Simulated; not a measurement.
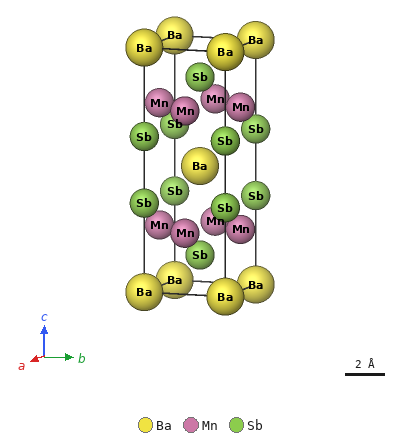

Fig. 1: The input geometry (spheres-only view of the cell 2 times as large as that of the calculation, set on its symmetry axes, seen slightly off an axis). An atom can appear more than once, as a periodic image.

BaMn2Sb2: geometry relaxation (part 1 of 2)

System: BaMn2Sb2 (I4/mmm, 5 atoms in the cell).
Method: DFT PBEsol, scalar-relativistic, plane waves, PAW, spin-polarised.

The structure derives from a Materials Project entry. It belongs to a series of runs on one base structure; here: the database's cell, atoms relaxed. Figures and captions count atoms from 1; the log counts them from 0 in places.

**The program's output**
```
Warning: output.stress: scf.convergence.dr2_threshold = 1e-7 eV (the SCF's general default) is looser than the 5e-10 eV advised for a printed stress (1e-10 eV for each atom of the cell: 5). What an SCF threshold leaves in a stress goes as its square root, and in the free energy as the threshold itself, and one threshold admits the most on a small cell: of the crystals measured, under no hybrid functional and no lock of the moments, on runs that ended without the residual-converged pass, on stresses that held no estimate of that error, the worst erred by over 100 MPa in a component at 1e-7 eV an atom and by under 5 at 1e-10. Every solve of this run answers to scf.convergence.dr2_threshold, and the tensor of one is reported: a single SCF on the reported geometry and on this run's grids (its basis.xc_grid and basis.ecutrho_ratio typed), with scf.convergence.dr2_threshold at 5e-10 eV or tighter, prints it and tightens no other solve. Else set scf.convergence.dr2_threshold to 5e-10 eV or tighter. The threshold is an SCF's pass mark: one that does not reach it within its budget of iterations ends unconverged, or closes short of it on a stop that the run arms, and scf.convergence.dr2_threshold's page says what that costs each kind of run
basis.fft_grid_basis auto: the FFT boxes are laid along the combinations [[1, 0, 1], [0, 1, 1], [0, 0, 1]] of the cell's own vectors, 4.530, 4.530 and 7.221 Å long. The dense box has 32×32×50 points. Along the cell's own vectors, as sized, it would have 50×50×50, 2.44 times as many. Of the 16 symmetry operations that the crystal satisfies within crystal.symmetry.tolerance (time reversal apart; of a slab, those that keep its plane) the dense box along the cell's own vectors carries 16, and the one as laid loses 12 of those. basis.fft_grid_basis: typed keeps the cell's own vectors: state it where this run's energies or levels are differenced outside the engine with another run's, or held beside a run that keeps those vectors.
Engine: dft, x86_64-unknown-linux-gnu
Pseudopotentials: kind: paw
Pseudopotential: Ba, paw, valence charge 10, recommended cutoff 420 eV (normal), Ba.paw
Pseudopotential: Mn, paw, valence charge 15, recommended cutoff 420 eV (normal), Mn.paw
Pseudopotential: Sb, paw, valence charge 15, recommended cutoff 420 eV (normal), Sb.paw
Functional definition: PBEsol
  exchange = pbesol_x
  correlation = pbesol_c
Crystal: 5 atoms, lattice volume = 132.827 Å³
Basis set: ecut = 420 eV, 2573 PW (Γ), FFT grids on a1+a3, a2+a3, a3, exchange–correlation on 64×64×100 points (8 copies of the dense FFT grid, shifted against one another)
Bands: 47, of which v1, the nominal top of the filled ones, is band 35 counted from 1 (34 counted from 0)
Symmetry: 16 space group operations
Space group: I4/mmm (ITA 139), of the structure as read, at distance tolerance 5.1e-5 Å
Magnetic group: BNS 139.531 (UNI 1191), of the structure as read, at distance tolerance 5.1e-5 Å
k-points: 163 of 1728
Non-local potential: Ba, projectors of the file, l = 0: 3, l = 1: 2, l = 2: 2, l = 3: 2
Non-local potential: Mn, projectors of the file, l = 0: 3, l = 1: 2, l = 2: 3, l = 3: 1
Non-local potential: Sb, projectors of the file, l = 0: 2, l = 1: 2, l = 2: 2, l = 3: 2
PAW form: soft (Blöchl's): semilocal exchange-correlation on the pseudo side does not see the compensation charge
PAW frozen core: Ba, regenerated for the run's functional, and the local potential with it (the file was generated under x = pbe(κ = 0.804, μ = 0.2195149727645171), c = pbe(β = 0.06672455060314922))
PAW frozen core: Mn, regenerated for the run's functional, and the local potential with it (the file was generated under x = pbe(κ = 0.804, μ = 0.2195149727645171), c = pbe(β = 0.06672455060314922))
PAW frozen core: Sb, regenerated for the run's functional, and the local potential with it (the file was generated under x = pbe(κ = 0.804, μ = 0.2195149727645171), c = pbe(β = 0.06672455060314922))
PAW one-centre angular grid: Ba, 194 points (default); XC on 64 Gauss nodes
PAW one-centre angular grid: Mn, 590 points (default); XC on 64 Gauss nodes
PAW one-centre angular grid: Sb, 590 points (default); XC on 64 Gauss nodes
Initial density: superposition of atomic densities (chi_scale 0.1, normalization cell, long waves kept (reshape's long-wave potential 0.01 eV rms))
Starting moments: Σ|m| = 7.44 μB on 2 of 5 sites
Initial wavefunctions: pseudopotential atomic-orbital guess
Functional: x = pbesol(κ = 0.804, μ = 0.12345679012345678), c = pbesol(β = 0.046)
SCF iter   1: F=—  HF=-26417.140236 eV  |F-HF|=—  |Δ(HF+E_count)|=         —  Δρ=2.64e-2 (↑2.64e-2 ↓1.61e-2)  dr2=3.67e0  dr2_m=1.46e-1  M=7.488 μB ∫|m|=7.875 μB  β_m=0.30  ethr=3.10e-3  ⟨swp⟩=10.9  Hψ=76042  notcnv=0  defer=30
Mixer restart at iter 1: flushing history
preconditioner: auto → Kerker (q_TF=auto, 2.452 Å⁻¹)  [metal: Δε(μ)=0.007 eV  Ē_g=7.855 eV  σ=0.100 eV  W_gap=0.04  n_scr=32 (ndim 8)  ℏωp=18.2 eV  f_vac=0.000  D(μ)=5.34/eV (n_scr^D=32)]
spin=Collinear: Kerker preconditioning applied to the charge; magnetization (m = ρ↑ − ρ↓) channel mixes plain (no charge-response kernel on spin).
SCF iter   2: F=—  HF=-26417.292736 eV  |F-HF|=—  |Δ(HF+E_count)|=   1.53e-1  Δρ=1.69e-2 (↑1.69e-2 ↓1.21e-2)  dr2=2.01e0  dr2_m=5.09e-2  M=7.484 μB ∫|m|=7.879 μB  β_m=0.60  ethr=3.10e-3  ⟨swp⟩=2.5  Hψ=20882  notcnv=0  defer=1419
SCF iter   3: F=—  HF=-26417.493949 eV  |F-HF|=—  |Δ(HF+E_count)|=   2.01e-1  Δρ=4.79e-3 (↑4.44e-3 ↓4.79e-3)  dr2=2.04e-1  dr2_m=1.15e-3  M=7.494 μB ∫|m|=7.919 μB  β_m=0.68  ethr=2.87e-3  ⟨swp⟩=3.6  Hψ=31670  notcnv=0  defer=1424
SCF iter   4: F=—  HF=-26417.471621 eV  |F-HF|=—  |Δ(HF+E_count)|=         —  Δρ=5.46e-3 (↑5.46e-3 ↓1.78e-3)  dr2=3.82e-2  dr2_m=7.03e-3  M=7.475 μB ∫|m|=7.911 μB  β_m=0.68  ethr=2.91e-4  ⟨swp⟩=3.4  Hψ=32175  notcnv=0  defer=1348
Mixer restart at iter 4: flushing history
SCF iter   5: F=—  HF=-26417.477625 eV  |F-HF|=—  |Δ(HF+E_count)|=   6.00e-3  Δρ=2.42e-3 (↑2.42e-3 ↓8.60e-4)  dr2=1.58e-2  dr2_m=1.41e-3  M=7.539 μB ∫|m|=7.962 μB  β_m=0.60  ethr=5.45e-5  ⟨swp⟩=2.1  Hψ=29284  notcnv=0  defer=1349
SCF iter   6: F=—  HF=-26417.472907 eV  |F-HF|=—  |Δ(HF+E_count)|=   4.72e-3  Δρ=1.08e-3 (↑8.71e-4 ↓1.08e-3)  dr2=4.84e-3  dr2_m=6.55e-5  M=7.548 μB ∫|m|=7.969 μB  β_m=0.80  ethr=2.26e-5  ⟨swp⟩=2.0  Hψ=28518  notcnv=0  defer=1349
SCF iter   7: F=—  HF=-26417.475677 eV  |F-HF|=—  |Δ(HF+E_count)|=   2.77e-3  Δρ=5.79e-4 (↑4.79e-4 ↓5.79e-4)  dr2=7.46e-4  dr2_m=2.43e-4  M=7.590 μB ∫|m|=8.004 μB  β_m=0.90  ethr=6.91e-6  ⟨swp⟩=2.3  Hψ=27293  notcnv=0  defer=1349
SCF iter   8: F=—  HF=-26417.475758 eV  |F-HF|=—  |Δ(HF+E_count)|=   8.03e-5  Δρ=1.88e-4 (↑1.88e-4 ↓1.31e-4)  dr2=1.71e-4  dr2_m=2.85e-6  M=7.597 μB ∫|m|=8.011 μB  β_m=0.95  ethr=1.07e-6  ⟨swp⟩=2.0  Hψ=23012  notcnv=0  defer=1349
SCF iter   9: F=—  HF=-26417.475742 eV  |F-HF|=—  |Δ(HF+E_count)|=   1.61e-5  Δρ=4.90e-5 (↑3.18e-5 ↓4.90e-5)  dr2=1.32e-5  dr2_m=3.69e-7  M=7.599 μB ∫|m|=8.012 μB  β_m=0.91  ethr=2.44e-7  ⟨swp⟩=2.0  Hψ=23651  notcnv=0  defer=1349
SCF iter  10: F=—  HF=-26417.475741 eV  |F-HF|=—  |Δ(HF+E_count)|=   4.28e-7  Δρ=1.36e-5 (↑8.24e-6 ↓1.36e-5)  dr2=8.64e-7  dr2_m=7.53e-8  M=7.599 μB ∫|m|=8.013 μB  β_m=0.95  ethr=1.89e-8  ⟨swp⟩=2.5  Hψ=25783  notcnv=0  defer=1349
SCF iter  11: F=-26417.475741 eV  HF=-26417.475741 eV  |F-HF|=8.92e-7  |Δ(HF+E_count)|=   3.21e-7  Δρ=1.43e-5 (↑7.62e-6 ↓1.43e-5)  dr2=1.04e-6  dr2_m=1.89e-8  M=7.599 μB ∫|m|=8.013 μB  ethr=1.23e-9  ⟨swp⟩=12.1  Hψ=73415  notcnv=0
SCF 1 converged in 11 iterations: F = -26417.475741 eV  dr2 = 1.04e-6
  greatest PAW one-centre occupation: 1.002 electrons in one spin orbital (limit 2), on the Mn atom at site 2 (counted from 0), in its partial waves of l = 1
relax step   1: F+E_penalty+E_count = -26417.47574052 eV  Δ(F+E_penalty+E_count) = +0.000e0 eV  max|allowed force component| = 1.553e-1 eV/Å  Δτ_max = 0.0000 Å  (11 SCF iters, dr2 threshold 2.50e-6 eV, accepted)
Initial density: handed on by an earlier stage of this run
Starting moments: Σ|m| = 7.44 μB on 2 of 5 sites; this step starts from the density that it was given
Initial wavefunctions: those handed on with the density
iter 1 solved again at ethr=4.59e-6 eV; its pass at ethr=3.10e-3 eV (dr2=3.21e-3 eV) is discarded
SCF iter   1: F=—  HF=-26417.478763 eV  |F-HF|=—  |Δ(HF+E_count)|=         —  Δρ=2.22e-3 (↑2.22e-3 ↓1.24e-3)  dr2=3.56e-3  dr2_m=2.92e-3  M=7.543 μB ∫|m|=7.956 μB  β_m=0.65  ethr=4.59e-6  ⟨swp⟩=2.5  Hψ=48435  notcnv=0  defer=1363
preconditioner: auto → Kerker (q_TF=auto, 1.949 Å⁻¹)  [metal: Δε(μ)=0.001 eV  Ē_g=8.045 eV  σ=0.100 eV  W_gap=0.01  n_scr=12 (ndim 8)  ℏωp=18.2 eV  f_vac=0.000  D(μ)=4.37/eV (n_scr^D=32)]
spin=Collinear: Kerker preconditioning applied to the charge; magnetization (m = ρ↑ − ρ↓) channel mixes plain (no charge-response kernel on spin).
SCF iter   2: F=—  HF=-26417.477998 eV  |F-HF|=—  |Δ(HF+E_count)|=   7.65e-4  Δρ=7.78e-4 (↑3.45e-4 ↓7.78e-4)  dr2=1.20e-3  dr2_m=1.34e-4  M=7.547 μB ∫|m|=7.958 μB  β_m=0.51  ethr=4.59e-6  ⟨swp⟩=2.1  Hψ=26724  notcnv=0  defer=1368
SCF iter   3: F=—  HF=-26417.478890 eV  |F-HF|=—  |Δ(HF+E_count)|=   8.92e-4  Δρ=5.60e-4 (↑5.60e-4 ↓5.58e-4)  dr2=3.93e-4  dr2_m=3.32e-4  M=7.535 μB ∫|m|=7.946 μB  β_m=0.69  ethr=1.71e-6  ⟨swp⟩=2.0  Hψ=26141  notcnv=0  defer=1368
SCF iter   4: F=—  HF=-26417.479457 eV  |F-HF|=—  |Δ(HF+E_count)|=   5.67e-4  Δρ=2.98e-4 (↑9.63e-5 ↓2.98e-4)  dr2=4.08e-4  dr2_m=3.58e-5  M=7.524 μB ∫|m|=7.935 μB  β_m=0.85  ethr=5.61e-7  ⟨swp⟩=1.9  Hψ=19849  notcnv=0  defer=1369
SCF iter   5: F=—  HF=-26417.479492 eV  |F-HF|=—  |Δ(HF+E_count)|=   3.54e-5  Δρ=1.55e-4 (↑1.55e-4 ↓7.78e-5)  dr2=4.88e-5  dr2_m=2.70e-6  M=7.510 μB ∫|m|=7.922 μB  β_m=0.80  ethr=5.61e-7  ⟨swp⟩=2.0  Hψ=24698  notcnv=0  defer=1370
SCF iter   6: F=—  HF=-26417.479516 eV  |F-HF|=—  |Δ(HF+E_count)|=   2.33e-5  Δρ=6.92e-5 (↑5.49e-5 ↓6.92e-5)  dr2=1.92e-5  dr2_m=1.59e-7  M=7.513 μB ∫|m|=7.925 μB  β_m=0.90  ethr=6.97e-8  ⟨swp⟩=2.0  Hψ=25378  notcnv=0  defer=1369
SCF iter   7: F=—  HF=-26417.479542 eV  |F-HF|=—  |Δ(HF+E_count)|=   2.63e-5  Δρ=1.48e-5 (↑8.63e-6 ↓1.48e-5)  dr2=2.84e-7  dr2_m=1.40e-7  M=7.517 μB ∫|m|=7.928 μB  β_m=0.95  ethr=2.74e-8  ⟨swp⟩=2.0  Hψ=26414  notcnv=0  defer=1369
SCF iter   8: F=-26417.479542 eV  HF=-26417.479543 eV  |F-HF|=6.26e-7  |Δ(HF+E_count)|=   9.19e-7  Δρ=1.37e-5 (↑4.79e-6 ↓1.37e-5)  dr2=6.99e-7  dr2_m=2.87e-8  M=7.518 μB ∫|m|=7.929 μB  ethr=4.06e-10  ⟨swp⟩=10.5  Hψ=74315  notcnv=0
SCF 2 converged in 8 iterations: F = -26417.479542 eV  dr2 = 6.99e-7
relax step   2: F+E_penalty+E_count = -26417.47954220 eV  Δ(F+E_penalty+E_count) = -3.802e-3 eV  max|allowed force component| = 5.897e-2 eV/Å  Δτ_max = 0.0396 Å  (8 SCF iters, dr2 threshold 1.51e-6 eV, accepted)
SCF iter   1: F=—  HF=-26417.480122 eV  |F-HF|=—  |Δ(HF+E_count)|=         —  Δρ=5.97e-4 (↑5.97e-4 ↓3.31e-4)  dr2=2.46e-4  dr2_m=2.12e-4  M=7.532 μB ∫|m|=7.944 μB  β_m=0.65  ethr=3.59e-6  ⟨swp⟩=3.0  Hψ=29218  notcnv=0  defer=1369
preconditioner: auto → Kerker (q_TF=auto, 1.948 Å⁻¹)  [metal: Δε(μ)=0.002 eV  Ē_g=8.033 eV  σ=0.100 eV  W_gap=0.01  n_scr=12 (ndim 8)  ℏωp=18.2 eV  f_vac=0.000  D(μ)=4.45/eV (n_scr^D=32)]
spin=Collinear: Kerker preconditioning applied to the charge; magnetization (m = ρ↑ − ρ↓) channel mixes plain (no charge-response kernel on spin).
SCF iter   2: F=—  HF=-26417.480067 eV  |F-HF|=—  |Δ(HF+E_count)|=   5.44e-5  Δρ=2.11e-4 (↑9.31e-5 ↓2.11e-4)  dr2=8.65e-5  dr2_m=9.80e-6  M=7.531 μB ∫|m|=7.944 μB  β_m=0.51  ethr=3.52e-7  ⟨swp⟩=2.5  Hψ=29384  notcnv=0  defer=1367
SCF iter   3: F=—  HF=-26417.480135 eV  |F-HF|=—  |Δ(HF+E_count)|=   6.81e-5  Δρ=1.53e-4 (↑1.53e-4 ↓1.53e-4)  dr2=2.77e-5  dr2_m=2.49e-5  M=7.535 μB ∫|m|=7.947 μB  β_m=0.70  ethr=1.24e-7  ⟨swp⟩=2.0  Hψ=26140  notcnv=0  defer=1367
SCF iter   4: F=—  HF=-26417.480180 eV  |F-HF|=—  |Δ(HF+E_count)|=   4.49e-5  Δρ=8.24e-5 (↑2.78e-5 ↓8.24e-5)  dr2=3.06e-5  dr2_m=2.83e-6  M=7.538 μB ∫|m|=7.950 μB  β_m=0.85  ethr=3.96e-8  ⟨swp⟩=1.9  Hψ=19851  notcnv=0  defer=1367
SCF iter   5: F=—  HF=-26417.480182 eV  |F-HF|=—  |Δ(HF+E_count)|=   2.18e-6  Δρ=4.34e-5 (↑4.34e-5 ↓2.45e-5)  dr2=4.16e-6  dr2_m=1.56e-7  M=7.542 μB ∫|m|=7.954 μB  β_m=0.80  ethr=3.96e-8  ⟨swp⟩=2.1  Hψ=24956  notcnv=0  defer=1367
SCF iter   6: F=—  HF=-26417.480185 eV  |F-HF|=—  |Δ(HF+E_count)|=   2.42e-6  Δρ=1.89e-5 (↑1.49e-5 ↓1.89e-5)  dr2=1.42e-6  dr2_m=1.23e-8  M=7.541 μB ∫|m|=7.953 μB  β_m=0.90  ethr=5.94e-9  ⟨swp⟩=2.0  Hψ=24830  notcnv=0  defer=1367
SCF iter   7: F=—  HF=-26417.480187 eV  |F-HF|=—  |Δ(HF+E_count)|=   1.88e-6  Δρ=4.22e-6 (↑2.12e-6 ↓4.22e-6)  dr2=2.41e-8  dr2_m=1.00e-8  M=7.540 μB ∫|m|=7.952 μB  β_m=0.95  ethr=2.03e-9  ⟨swp⟩=2.1  Hψ=26450  notcnv=0  defer=1367
SCF iter   8: F=-26417.480187 eV  HF=-26417.480187 eV  |F-HF|=2.46e-8  |Δ(HF+E_count)|=   7.33e-8  Δρ=2.61e-6 (↑1.10e-6 ↓2.61e-6)  dr2=2.73e-8  dr2_m=8.51e-10  M=7.540 μB ∫|m|=7.952 μB  ethr=3.45e-11  ⟨swp⟩=8.9  Hψ=68163  notcnv=0
SCF 3 converged in 8 iterations: F = -26417.480187 eV  dr2 = 2.73e-8
relax step   3: F+E_penalty+E_count = -26417.48018672 eV  Δ(F+E_penalty+E_count) = -6.445e-4 eV  max|allowed force component| = 2.268e-3 eV/Å  Δτ_max = 0.0105 Å  (8 SCF iters, dr2 threshold 2.17e-7 eV, accepted)
iter 1 solved again at ethr=2.79e-12 eV; its pass at ethr=3.10e-3 eV (dr2=1.95e-9 eV) is discarded
SCF iter   1: F=—  HF=-26417.480187 eV  |F-HF|=—  |Δ(HF+E_count)|=         —  Δρ=6.87e-7 (↑5.12e-7 ↓6.87e-7)  dr2=1.95e-9  dr2_m=3.52e-11  M=7.540 μB ∫|m|=7.952 μB  β_m=0.65  ethr=2.79e-12  ⟨swp⟩=1.0  Hψ=38468  notcnv=0
preconditioner: auto → Kerker (q_TF=auto, 1.948 Å⁻¹)  [metal: Δε(μ)=0.000 eV  Ē_g=8.034 eV  σ=0.100 eV  W_gap=0.00  n_scr=12 (ndim 8)  ℏωp=18.2 eV  f_vac=0.000  D(μ)=4.44/eV (n_scr^D=32)]
spin=Collinear: Kerker preconditioning applied to the charge; magnetization (m = ρ↑ − ρ↓) channel mixes plain (no charge-response kernel on spin).
SCF iter   2: F=-26417.480187 eV  HF=-26417.480187 eV  |F-HF|=3.76e-9  |Δ(HF+E_count)|=   1.85e-9  Δρ=1.21e-6 (↑3.43e-7 ↓1.21e-6)  dr2=4.46e-9  dr2_m=6.02e-10  M=7.540 μB ∫|m|=7.952 μB  ethr=2.79e-12  ⟨swp⟩=2.0  Hψ=43512  notcnv=0
SCF 4 converged in 2 iterations: F = -26417.480187 eV  dr2 = 4.46e-9
relax step   4: F+E_penalty+E_count = -26417.48018674 eV  Δ(F+E_penalty+E_count) = -1.862e-8 eV  max|allowed force component| = 2.268e-3 eV/Å  Δτ_max = 0.0000 Å  (2 SCF iters, accepted)
```

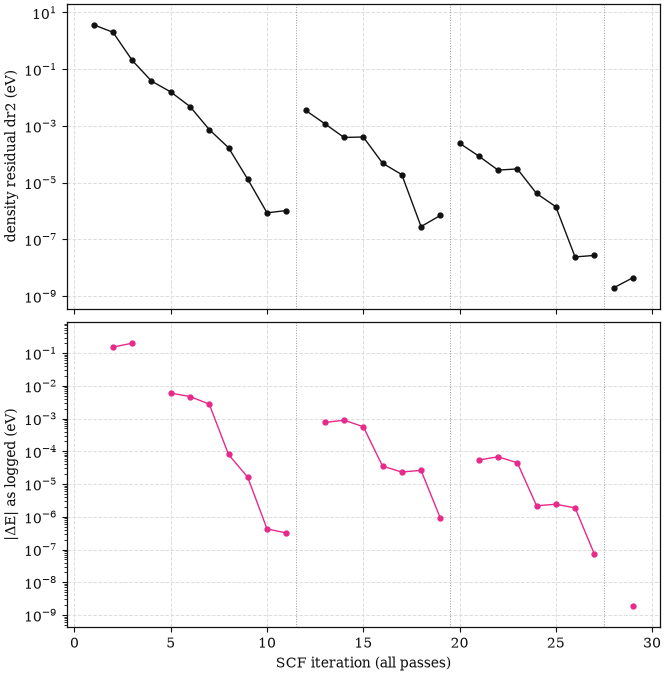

Fig. 2: Convergence of the self-consistent field: density residual dr2 and size of the energy change against the SCF iteration. The dotted lines part the SCF passes of the relaxation: geometry steps, rejected trials and re-solves on a re-selected basis. The passes take 11, 8, 8 and 2 iterations.

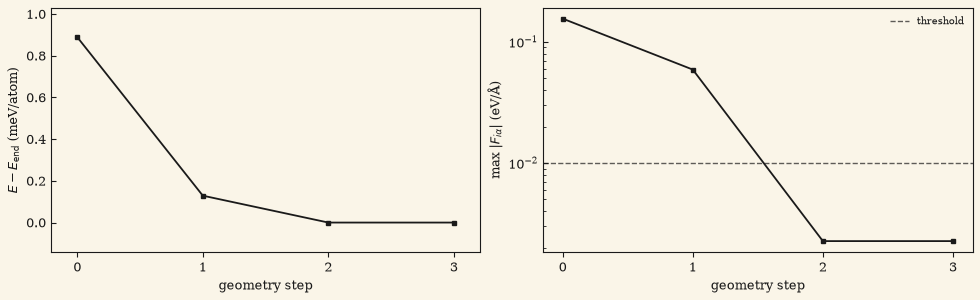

Fig. 3: Progress of the relaxation, step by step (the first geometry is step 0 here and step 1 in the log).

Cost: the PBEsol relaxation behind this (5 atoms in its input) took 2.3 min of wall time on 2 threads of Intel Xeon 6975P-C (Granite Rapids), with a peak memory of 1.5 GiB. The command was `dft run input.yaml --threads 2 --pin off --max-ram 5120MiB --backend cpu --events-out ev --progress --plain --runs-dir out`. The host was shared, so the time is rough. The program was a development build.
